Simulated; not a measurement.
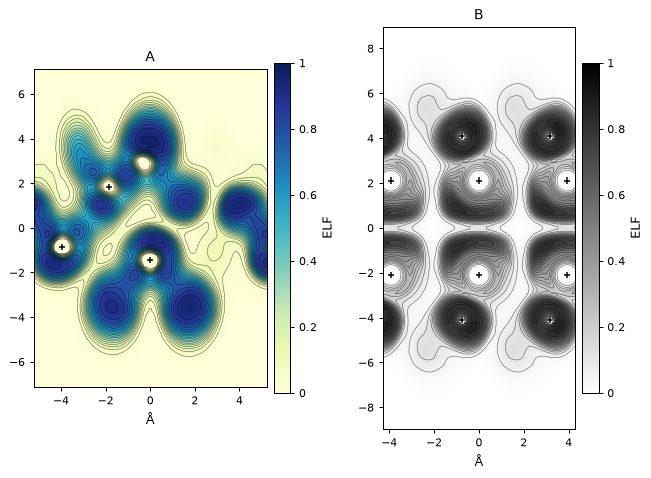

The electron localisation function of 2 systems, each on a plane through atoms (crosses mark nuclei in the plane).

These are results of DFT PBE+D3(BJ), scalar-relativistic, plane waves, PAW, not measurements.

System 1: SnO (slab), the (010) plane of the calculation cell, a cut from vacuum to vacuum. 

System 2: BP12 (slab), the (110) plane of the calculation cell, a cut from vacuum to vacuum. Relaxed with some atoms held in place (force components of up to 0.9 eV/Å remain on those); computed without spin polarisation.

```xyz
13
Lattice="6.6450 0.0000 0.0000 -1.6613 5.0958 0.0000 0.0000 0.0000 24.6511" Properties=species:S:1:pos:R:3 pbc="T T T"
P     1.6613    4.0116    8.4999
P     4.9838    4.0116    8.4999
P     0.0000    4.0116    9.9842
P     3.3225    4.0116    9.9842
P     1.6613    1.0842   10.5834
P     4.9838    1.0842   10.5834
P    -0.0012    1.2069   12.0213
P     3.3226    1.1204   12.0591
P     1.6966    4.1640   12.8866
P     5.0432    2.9468   13.4479
P    -0.0839    4.3580   14.3686
P     3.4704    4.3673   14.3622
B     5.0138    4.9055   13.2694
```

Question: Which map belongs to which system?

Answer: Panel A is system 2, BP12: the plane holds P and B. Panel B is system 1, SnO: the plane holds Sn and O. Sn–O (2.15 Å): the ELF peaks at about 0.80 in the valence shell of O, 0.6 Å from its nucleus, and is about 0.25 at the midpoint (no localised pair shows between them).

Of two timed runs behind this (PBE+D3(BJ) relaxation; inputs of 8 to 13 atoms), the shorter needed 5.4 min of wall time and the longer 7 min, on 2 to 4 threads of Arm Neoverse V1. Launch command of the longer: `dft run input.yaml --threads 4 --pin off --max-ram 10240MiB --backend cpu --events-out ev --progress --plain --runs-dir out`. The hosts were shared, and the program was a development build.
